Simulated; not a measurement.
MnS

```
Mn S
1.0
     5.21916    0.00000    0.00000
     0.00000    5.21916    0.00000
     0.00000    0.00000    5.21916
Mn S
4 4
Direct
  0.00000 0.00000 0.00000
  0.50000 0.50000 0.00000
  0.50000 0.00000 0.50000
  0.00000 0.50000 0.50000
  0.50000 0.00000 0.00000
  0.00000 0.50000 0.00000
  0.00000 0.00000 0.50000
  0.50000 0.50000 0.50000
```

Space group Fm-3m; spin-polarised.

Method: DFT r2SCAN, scalar-relativistic, plane waves, PAW.

> What can the converged valence pseudo-density, electron localisation function and spin density tell about the bonding?

Mn–S (2.61 Å): ρ at the midpoint is about 0.31 e/Å³; the ELF peaks at about 0.85 in the valence shell of S, 0.8 Å from its nucleus, and is about 0.40 at the midpoint.
The largest spin moments sit on Mn: +4.5 μB (×4) in one cell of 8 atoms, with smaller moments on other sites: S (up to +0.18 μB): parallel main moments, as they must be, since the calculation's own cell holds one magnetic site. The cell of the calculation (2 atoms) carries 5.0 μB of net spin moment.

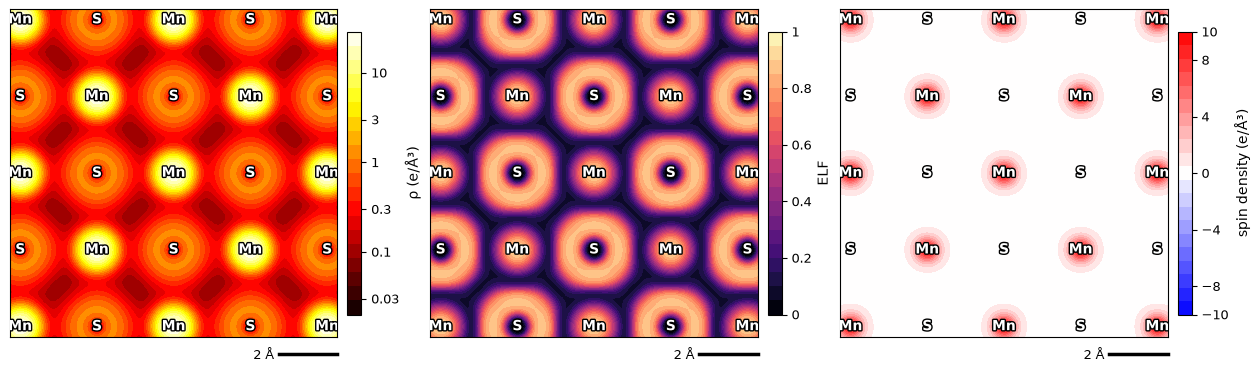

Computed valence pseudo-density, electron localisation function and spin density on the (001) plane of the conventional cell, in this order. 

The density is the valence pseudo-density of a PAW calculation; it isn't the true density close to the nuclei.

Time and hardware: a run of the r2SCAN cell relaxation behind this (2 atoms in its input) took 93 s on one thread of Intel Xeon at 2.5 GHz (Skylake/Cascade Lake), with a peak memory of 0.56 GiB. Command: `dft run input.yaml --threads 1 --pin off --max-ram 2560MiB --backend cpu --events-out ev --progress --plain --runs-dir out`. The host was shared, and the program was a development build.
